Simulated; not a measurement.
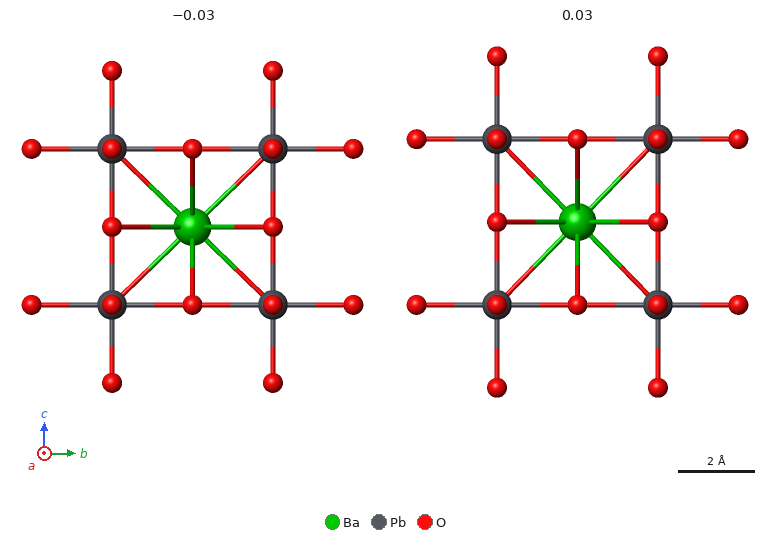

Crystalline BaPbO$_{3}$ (set up in Pm-3m), under strain along c alone (the other axes held, atoms fixed by symmetry), with energies (extrapolated to zero smearing) counted from the relaxed crystal, which is the row at zero. The picture shows the first and the last member. A ball-and-stick model of the cell of the calculation, seen along the a axis.

Computed with an electronic-structure code: DFT PBEsol, scalar-relativistic, plane waves, PAW. (plane-wave cutoff 420 eV; k-point mesh 8 × 8 × 8; occupations gaussian; smearing width 0.1 eV; no spin polarisation)

```tsv
strain	energy (meV/atom)	a (Å)	c (Å)
−0.03	11.13	4.282	4.154
−0.02	?	?	?
−0.01	1.10	4.282	4.239
0.0	0.00	4.282	4.282
0.01	1.12	4.282	4.325
0.02	4.27	4.282	4.368
0.03	9.26	4.282	4.411
```

Question: Fill in the missing row.

Answer: A parabola through three neighbouring rows (−0.03, −0.01, 0.0) gives, with Lagrange weights, (0.3333)(11.13) + (1.0000)(1.10) + (−0.3333)(0.00) = 4.81 meV/atom. The calculation gives 4.72 meV/atom (a = 4.282 Å, c = 4.196 Å). The estimate is 0.09 meV/atom too high. From the first member to the last: O–Pb 2.077 → 2.205 Å, Ba–O 2.983 → 3.074 Å.

The whole series:

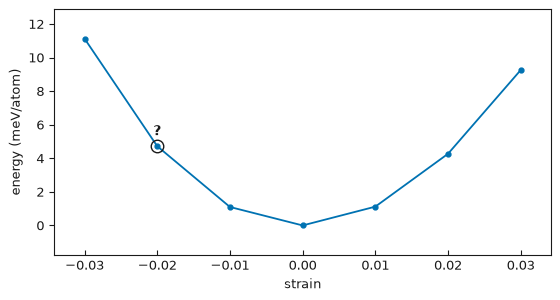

Time and hardware: 7 of the runs behind this (PBEsol single point; inputs of 5 atoms) took 4 to 13 s of wall time each (median 11 s), on one thread of Arm Neoverse V1 or Arm Neoverse V2. Launch command: `dft run input.yaml --threads 1 --pin off --max-ram 2560MiB --backend cpu --events-out ev --progress --plain --runs-dir out`. The hosts were shared with other jobs. The program was a development build.
